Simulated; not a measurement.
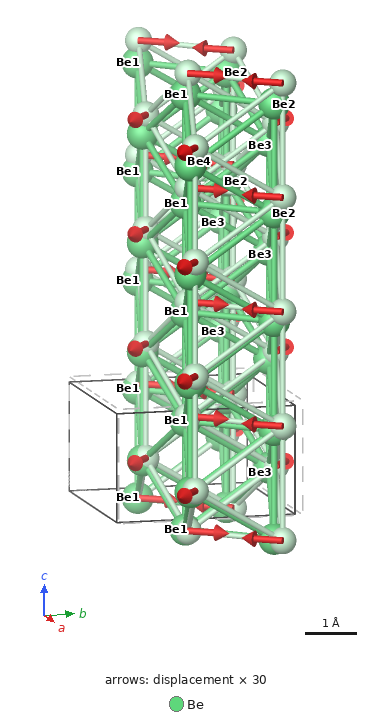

A symmetric starting cell of Be, drawn pale, and a changed version of it, drawn solid. The red arrows show how the atoms are displaced (without the part that the change of the cell carries along), magnified 30 times. Besides, the cell is strained by −4.9 % along c and −3.4 % across it (volume −11.2 %). A ball-and-stick model of the cell of the calculation, repeated 2 × 1 × 4 with one cell outlined, seen slightly off an axis.

Computed with DFT PBEsol, scalar-relativistic, plane waves, PAW. (plane-wave cutoff 420 eV; k-point mesh 10 × 10 × 16; occupations gaussian; smearing width 0.1 eV; no spin polarisation)

Describe the displacements and the computed response.

Atoms are displaced by 0.03 Å relative to the cell: Be2 0.03 Å along [−2 −3 0]. No relaxation follows. The starting cell wasn't computed here and needn't be at equilibrium, so the pressure needn't be due to the change alone. The pressure is 16.4 GPa (not all of it need come from the change, since the unchanged cell can be under pressure at this level too). The principal stresses (compression positive) are 17.7 GPa along c and 15.8 GPa across it. The largest forces, 0.33 eV/Å, act on Be1, Be2, Be3 and Be4; on Be3 it points along [3 −2 0]. Near-neighbour distances before and after: Be–Be 2.147 → 2.017 Å, Be–Be 2.281 → 2.170 Å, Be–Be 2.222 → 2.139 to 2.151 Å. The space group (tolerance 0.01 Å) goes from P4_2/mnm (No. 136) to P4_2/m (No. 84).

Timing: the PBEsol single point behind this (4 atoms in its input) took 3 s of wall time on one thread (processor not recorded). The program was a development build.
